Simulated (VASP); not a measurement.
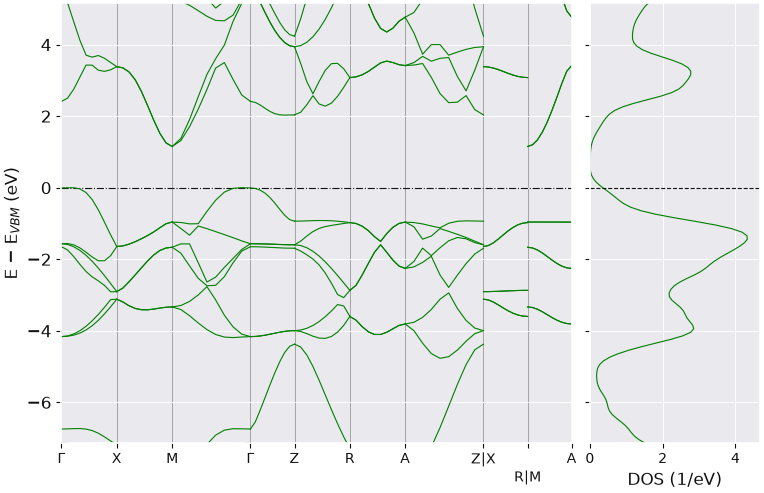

Band structure and density of states. Energies are counted from the top of the valence band. The DOS curve is built from the levels of the k mesh with Gaussians 0.55 eV wide, which also blur the band edges; ripples of that width can come from the mesh.

**What lattice type does the k path imply?**

A primitive tetragonal lattice: the path Γ–X–M–Γ–Z–R–A–Z|X–R|M–A runs through the special points of its Brillouin zone.

Input of the run:

POSCAR:
```
PbO
1.0
    3.9900000000      0.0000000000      0.0000000000
    0.0000000000      3.9900000000      0.0000000000
    0.0000000000      0.0000000000      5.0100000000
Pb O
2 2
Direct
    0.0000000000      0.5000000000      0.2400000000
    0.5000000000      0.0000000000      0.7600000000
    0.0000000000      0.0000000000      0.0000000000
    0.5000000000      0.5000000000      0.0000000000
```

INCAR.step1:
```
SYSTEM = PbO
PREC = Accurate
ENCUT = 520
EDIFF = 1E-7
ISMEAR = 0
SIGMA = 0.02
LREAL = .False.
LASPH = .True.
NELM = 100
ALGO = Normal
ISIF = 2
LWAVE = .False.
LCHARG = .True.
GGA = PE
NBANDS = 28
```

KPOINTS.step1:
```
Automatic mesh
0
Gamma
  8 8 6
  0 0 0
```

INCAR.step2:
```
SYSTEM = PbO
PREC = Accurate
ENCUT = 520
EDIFF = 1E-7
ISMEAR = 0
SIGMA = 0.05
LREAL = .False.
LASPH = .True.
NELM = 100
ALGO = Normal
ISIF = 2
LWAVE = .False.
LCHARG = .False.
GGA = PE
NBANDS = 28
ICHARG = 11
```

KPOINTS.step2:
```
path GXMGZRAZ,XR,MA
10
line-mode
reciprocal
 0.0000000000  0.0000000000  0.0000000000  G
 0.0000000000  0.5000000000  0.0000000000  X

 0.0000000000  0.5000000000  0.0000000000  X
 0.5000000000  0.5000000000  0.0000000000  M

 0.5000000000  0.5000000000  0.0000000000  M
 0.0000000000  0.0000000000  0.0000000000  G

 0.0000000000  0.0000000000  0.0000000000  G
 0.0000000000  0.0000000000  0.5000000000  Z

 0.0000000000  0.0000000000  0.5000000000  Z
 0.0000000000  0.5000000000  0.5000000000  R

 0.0000000000  0.5000000000  0.5000000000  R
 0.5000000000  0.5000000000  0.5000000000  A

 0.5000000000  0.5000000000  0.5000000000  A
 0.0000000000  0.0000000000  0.5000000000  Z

 0.0000000000  0.5000000000  0.0000000000  X
 0.0000000000  0.5000000000  0.5000000000  R

 0.5000000000  0.5000000000  0.0000000000  M
 0.5000000000  0.5000000000  0.5000000000  A
```

System: PbO, space group P4/nmm (No. 129), 4 atoms in the cell.

VASP; PBE, VASP PAW PBE potentials, release 64 (Pb_d, O), no spin polarisation, no spin-orbit coupling, 8×8×6 k mesh, 520 eV cutoff.

**Read off the fundamental gap and say whether it is direct.**

The bands leave a gap. The gap along this path is 1.15 eV and indirect, from the valence-band top between M and Γ to the conduction-band bottom at M; the smallest direct gap is 2.11 eV, at M. At Γ the top valence band lies only 0.01 eV lower.

Spin-orbit coupling is left out, which matters for Pb. The cell was derived from a database entry in an earlier step, so it needn't be the measured one.

The PBE band structure behind this (4 atoms in its input) took 3 min of wall time on one MPI rank of Intel Xeon Platinum 8375C (Ice Lake). The command was `mpirun -np 1 vasp_std > vasp.out`. The host was shared with other jobs, which can slow a run.
